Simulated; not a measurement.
System: Al₂O₃, space group R3m (No. 160).

Starting cell:
```
CELL_PARAMETERS angstrom
1.51740 0.87607 5.83508
-1.51740 0.87607 5.83508
0.00000 -1.75214 5.83508
ATOMIC_POSITIONS crystal
Al 0.80705 0.80705 0.80705
Al 0.30681 0.30681 0.30681
O 0.97180 0.97180 0.97180
O 0.41787 0.41787 0.41787
O 0.19346 0.19346 0.19346
```

Calculation: one atom of a crystal moved along a line, all else fixed, by plane-wave density functional theory with PAW datasets, free energies less that of the undisturbed cell; scalar-relativistic. Level: PBE, no spin polarisation.

wave cutoff 420 eV; k mesh 12×12×12; occupations Gaussian; smearing width 0.05 eV; k shift (0, 0, 0) (mesh steps); start relaxed; moved atom 3; direction (0.7071, −0.7071, 0) (Cartesian unit vector).

Predict the energy change and force along the direction (sum over moved atoms) against displacement. The displacement takes the values −0.60, −0.36, 0.00, 0.24, 0.48 Å.

The energy rises on both sides of the starting structure, which is therefore the lowest of these points. The energy change is 3.42 eV/cell at displacement −0.60 Å and 5.91 eV/cell at 0.48 Å; the lowest computed point is at displacement 0.00 Å (0.00 eV/cell), and no other minimum shows among the points. The force along the direction (sum over moved atoms) falls from 10.2 eV/Å at displacement −0.60 Å to −35.8 eV/Å at 0.48 Å, and changes sign near 0.00 Å.

```tsv
displacement (Å)	energy change (eV/cell)	force along the direction (sum over moved atoms) (eV/Å)
-0.60	3.42	10.2
-0.36	1.34	6.9
0.00	0.00	0.0
0.24	1.00	-9.7
0.48	5.91	-35.8
```

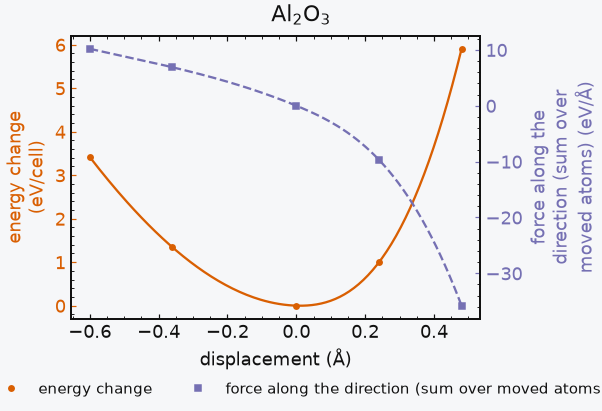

Note: atoms far too close at some points of the scan.

Cost: 5 of the runs behind this (PBE single point; inputs of 5 atoms) took 23 s to 1.8 min of wall time each (median 1.8 min), on one thread of Arm Neoverse N1. Launch command: `dft run input.yaml --threads 1 --pin off --max-ram 2560MiB --backend cpu --events-out ev --progress --plain --runs-dir out`. The hosts were shared, and the program was a development build.
